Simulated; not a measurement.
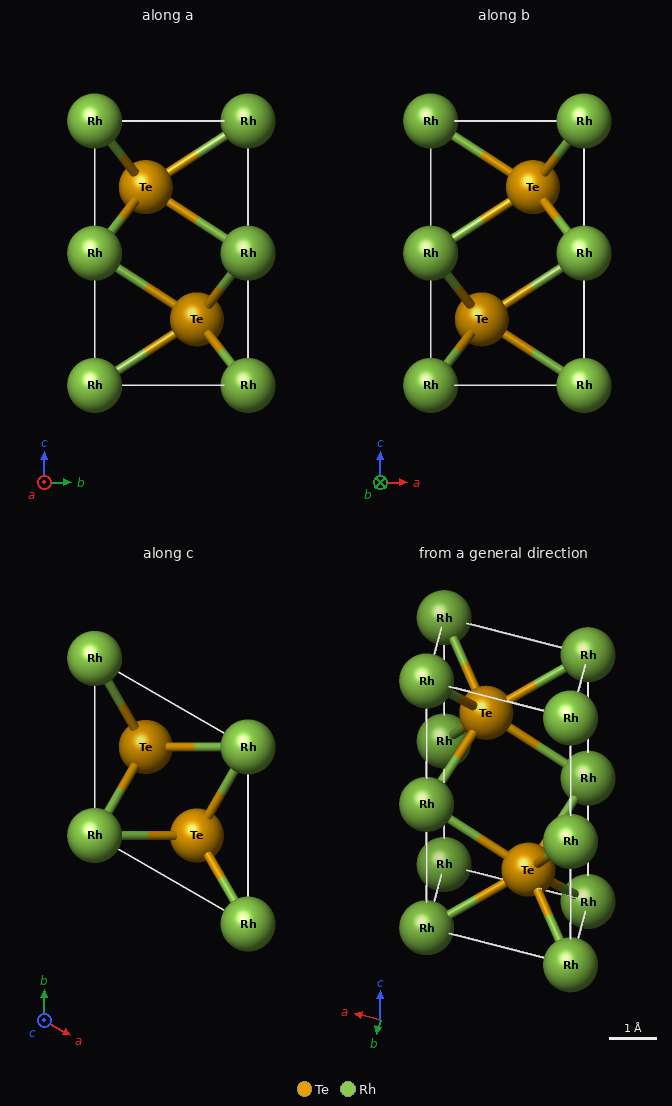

View along the a axis, along the b axis, along the c axis and from a general direction, drawn as a ball-and-stick model. The wireframe shows the conventional unit cell.

Determine the stoichiometry.

Answer. TeRh. The cell holds 2 Te, 2 Rh, counting shared atoms by their share.

Give the crystal system and centring.

Answer. Primitive hexagonal.

Determine the space group.

Answer. P6_3/mmc (No. 194), with Te on 2c and Rh on 2a.

Which known structure type is this?

Answer. Nickel arsenide (NiAs) type.

What is Te bonded to?

Answer. Each Te has six Rh in a distorted trigonal prismatic arrangement at about 2.6 Å.

How far does the bonding extend?

Answer. The bonds build a three-dimensional framework.

Origin of the cell: a structure as deposited in the Crystallography Open Database. The cell was then strained or its atoms displaced on purpose. A calculation with the program used it as input.

At this level of theory the cell isn't at rest (compressed, at 15 GPa), so its distances can differ from those at equilibrium, the more so the softer the solid.

Run time: the LDA single point behind this (4 atoms in its input) took 6.2 s on one thread (processor not recorded). The program was a development build.
